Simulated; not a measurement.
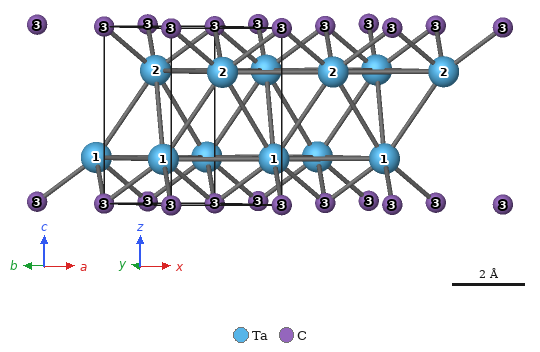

Energy scan for crystalline Ta$_{2}$C (P-3m1), in which C3 (one in each cell of 3 atoms) is moved over the plane of the Cartesian directions x and z, all else fixed. The picture shows the reference cell. A ball-and-stick model of the cell of the calculation, repeated 3 × 2 × 1 with one cell outlined, seen nearly along the normal of the scanned plane.

Level of theory: DFT PBEsol, scalar-relativistic, plane waves, PAW. Set-up: plane-wave cutoff 420 eV; k-point mesh 18 × 18 × 10; occupations gaussian; smearing width 0.15 eV; no spin polarisation. Energies (free energies at the smearing named) are counted from the relaxed crystal.

Input
```yaml
crystal:
  lattice:
    - [3.0953007044, 0.0, 0.0]
    - [-1.5476503522, 2.6806090424, 0.0]
    - [0.0, 0.0, 4.9210802796]
  atoms:
    - { symbol: Ta, position: [0.3333333333, 0.6666666667, 0.2528761934] }
    - { symbol: Ta, position: [0.6666666667, 0.3333333333, 0.7471238066] }
    - { symbol: C, position: [0.0, 0.0, 0.0] }
basis:
  ecutwfc: 420
kpoints:
  mp_grid: { grid: [18, 18, 10] }
hamiltonian:
  xc: pbesol
scf:
  occupations: { method: gaussian, width: 0.15 }
output:
  forces: true
  stress: true
  eigenvalues: true
```

Run as
```bash
dft run input.yaml --threads 2 --pin off --max-ram 5120MiB --backend cpu --events-out ev --progress --plain --runs-dir out
```

Q: Give the energy at each point on a grid with rows −0.30, −0.15, 0.00, 0.15, 0.30 and columns −0.30, −0.15, 0.00, 0.15, 0.30 (displacement along x (Å); displacement along z (Å)).

A: Rows: displacement along x (Å); columns: displacement along z (Å); values in meV/cell.

|  | −0.30 | −0.15 | 0.00 | 0.15 | 0.30 |
| --- | --- | --- | --- | --- | --- |
| −0.30 | 1797 | 1082 | 844 | 1082 | 1797 |
| −0.15 | 1040 | 422 | 213 | 422 | 1040 |
| 0.00 | 790 | 201 | 0 | 201 | 790 |
| 0.15 | 1040 | 422 | 213 | 422 | 1040 |
| 0.30 | 1797 | 1082 | 844 | 1082 | 1797 |

In pairs of (displacement along x (Å); displacement along z (Å)): the lowest computed point lies at (0.00, 0.00) (0 meV/cell), the highest at (−0.30, −0.30), (0.30, 0.30), (−0.30, 0.30), (0.30, −0.30) (1797 meV/cell).  Over the ranges scanned the energy rises by about as much along both axes.

As a map, interpolated between the computed points (dots):

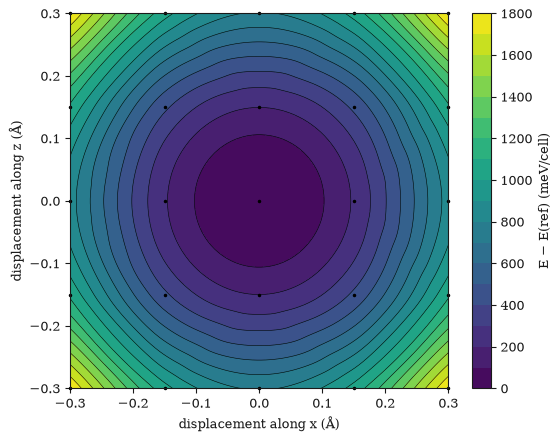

Timing: 9 of the runs behind this (PBEsol single point; inputs of 3 atoms) needed 1.7 to 19 s of wall time each (median 7 s), on 2 threads of AMD EPYC 9R45 (Zen 5). The hosts were shared, and the program was a development build.
